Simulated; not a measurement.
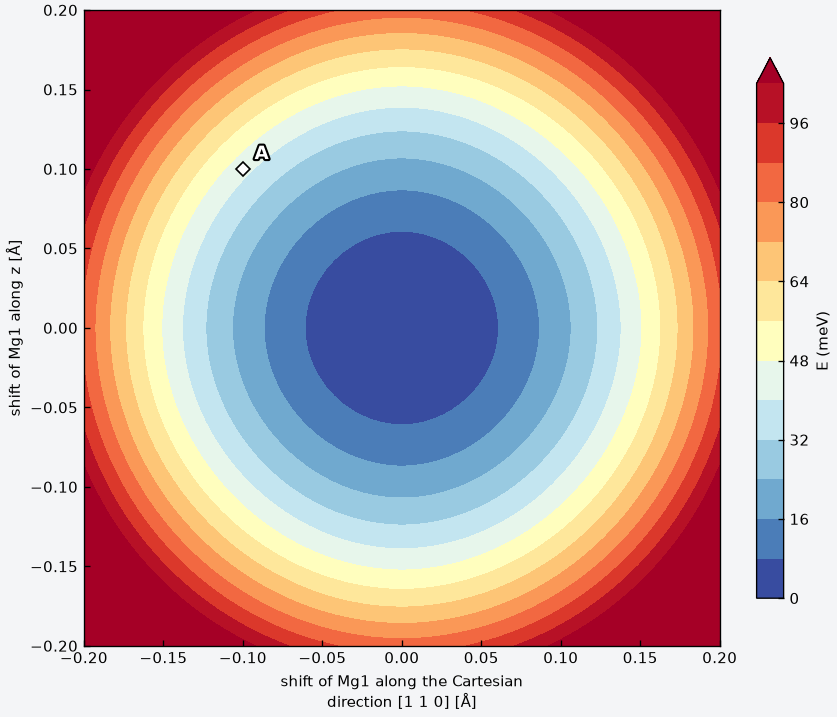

MgPd (Pm-3m, No. 221; 2 atoms in the cell). Atom Mg1 is moved over a plane while all other atoms and the cell stay fixed (its periodic images move with it) (x, y and z along the cube axes). First axis: shift of Mg1 along the Cartesian direction [1 1 0]. Second axis: shift of Mg1 along z. Grid: 5 × 5 points; 9 points were computed and 16 follow by symmetry. Points are written as (first, second). Energies: meV per cell, counted from the lowest grid point. The reference cell is the one listed in the database, not relaxed at this level. Computed with DFT PBEsol, scalar-relativistic, plane waves, PAW. Settings: cutoff 420 eV, k-mesh 16×16×16, gaussian smearing 0.15 eV, no spin polarisation.

The picture shows filled contours, one colour for all values above the top of the scale, the point A. Between grid points the surface is interpolated.

Question: Is A at rest? If not, where is it pushed?

Answer: A, at (−0.1 Å, 0.1 Å), is not a stationary point. The computed force is 0.62 eV/Å in the plane, pointing down and right in the picture (components 0.44 and −0.43 eV/Å).
